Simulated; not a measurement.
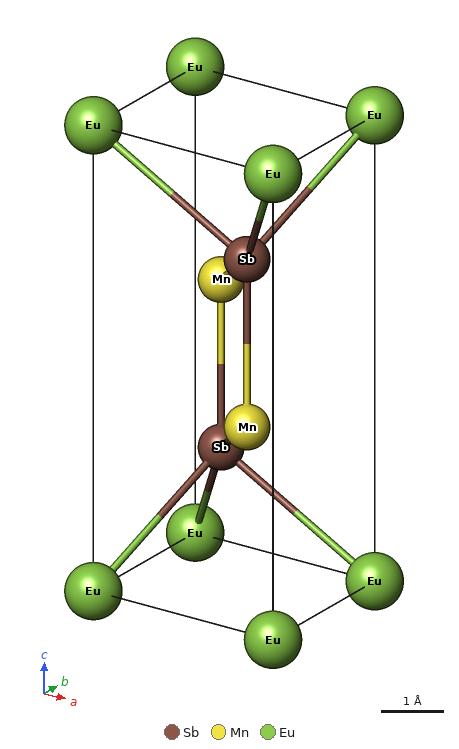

Structure drawing (ball-and-stick), viewed slightly off an axis. The parallelepiped is the simulation cell.

```cif
data_structure
_symmetry_space_group_name_H-M 'P 1'
_symmetry_Int_Tables_number 1
_cell_length_a 4.6401
_cell_length_b 4.6401
_cell_length_c 7.7775
_cell_angle_alpha 90.000
_cell_angle_beta 90.000
_cell_angle_gamma 120.000
_cell_volume 145.02
loop_
_atom_site_label
_atom_site_type_symbol
_atom_site_fract_x
_atom_site_fract_y
_atom_site_fract_z
_atom_site_occupancy
Sb1 Sb 0.33330 0.66670 0.26000 1
Sb2 Sb 0.66670 0.33330 0.74000 1
Mn1 Mn 0.33330 0.66670 0.62000 1
Mn2 Mn 0.66670 0.33330 0.38000 1
Eu1 Eu 0.00000 0.00000 0.00000 1
```

Electronic-structure method: DFT, PAW plane waves, r2SCAN. Parameters: a 500 eV plane-wave basis, k-grid 6×6×3, Fermi-Dirac smearing of 0.059 eV, collinear spins.

What moments result, and how are they ordered?

Answer. In the lowest state found: ferrimagnetic (within this cell). Site moments: 1 Eu +6.9 μB, 1 Mn +4.3 μB and 1 Mn −4.4 μB. The net spin moment of the whole cell is 7.0 μB.

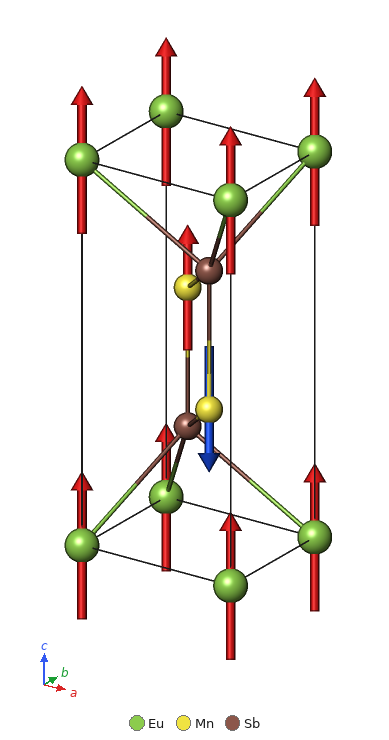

Arrows are the site magnetic moments above 0.25 μB; longer means larger, and red and blue are up and down (without spin-orbit coupling the axis itself is arbitrary).

Where the cell comes from: a structure as deposited in the Crystallography Open Database, scaled to 104.7 % of the listed volume. No relaxation was applied. It was the input of a calculation with the program.

Cost: the run behind this (5 atoms in its input) needed 5.8 min (wall time) on one thread (processor not recorded). The program was a development build.
